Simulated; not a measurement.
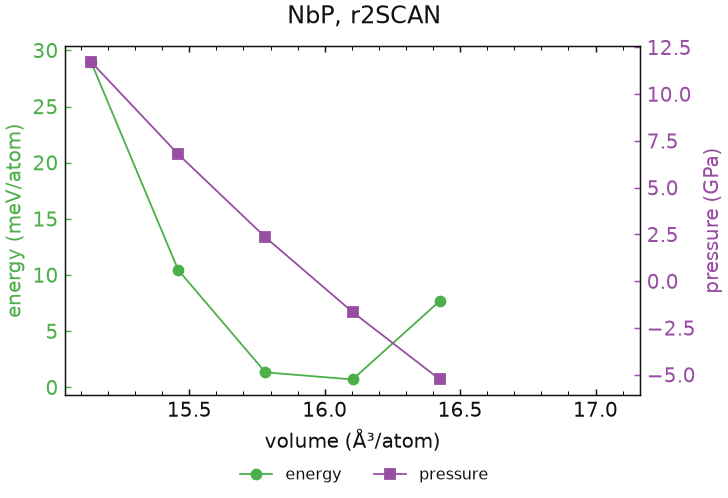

The plot gives the computed energy and pressure against volume for NbP, space group I4_1md (No. 109).

Structure:
```
Nb P
1.0
    -1.67492    1.67492    5.74011
     1.67492   -1.67492    5.74011
     1.67492    1.67492   -5.74011
Nb P
2 2
Cartesian
  1.6749 0.0000 2.8687
  0.0000 0.0000 5.7387
  0.0000 1.6749 3.8200
  0.0000 0.0000 0.9500
```

Computed with an electronic-structure code: plane-wave DFT, no spin polarisation; energies at scaled volumes of the given cell, shape and fractions fixed, counted from the fit's minimum, third-order Birch-Murnaghan fit. Level: r2SCAN.

k mesh 11×11×11; occupations Fermi–Dirac; smearing width 0.05 eV; potentials built-in PAW; wave cutoff 500 eV; density cutoff 2000 eV.

The points at volume 16.75 Å³/atom and 17.07 Å³/atom are left out of the plot. What values does the calculation give there?

```tsv
volume (Å³/atom)	energy (meV/atom)	pressure (GPa)
16.75	21.56	-8.48
17.07	41.59	-11.39
```

Caveats: the atomic fractions, and in a volume scan the shape, are frozen while scaling, which makes layered, chain and framework solids too stiff.

Timing: the r2SCAN equation of state behind this (4 atoms in its input) took 62 s of wall time on 2 threads of Intel Xeon 6975P-C (Granite Rapids). The host was shared, and the program was a development build.
